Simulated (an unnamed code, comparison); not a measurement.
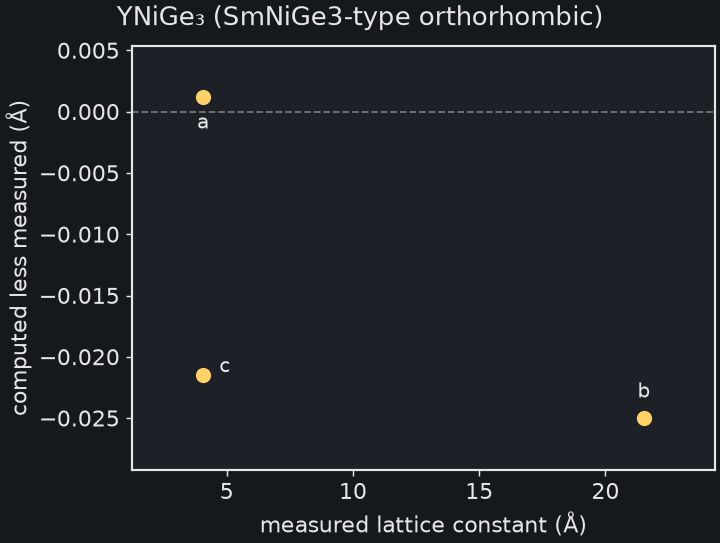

The picture above shows the comparison of calculated and measured values of the lattice constant for YNiGe₃ (SmNiGe3-type orthorhombic), space group Cmmm (No. 65). The deviations are plotted against the measured values.

How it was computed, with the unnamed code: density functional and related methods for the ideal system with static nuclei, beside a published experiment.

```
    setting       value
     method  PBE+D3(BJ)
wave cutoff      420 eV
     k mesh    10x10x10
```

The measurement: powder XRD, Rietveld; powder.

How well does the calculation follow the measurement?

The mean deviation, computed less measured, is −0.02 Å and the mean absolute deviation 0.02 Å.

Run times: 6 of the runs behind this (unnamed code; inputs of 10 atoms) needed 6.9 s to 11 min of wall time each (median 6.8 min), on 4 threads of AMD EPYC 7R43 (Zen 3). The hosts were shared with other jobs. The unnamed code was a development build.
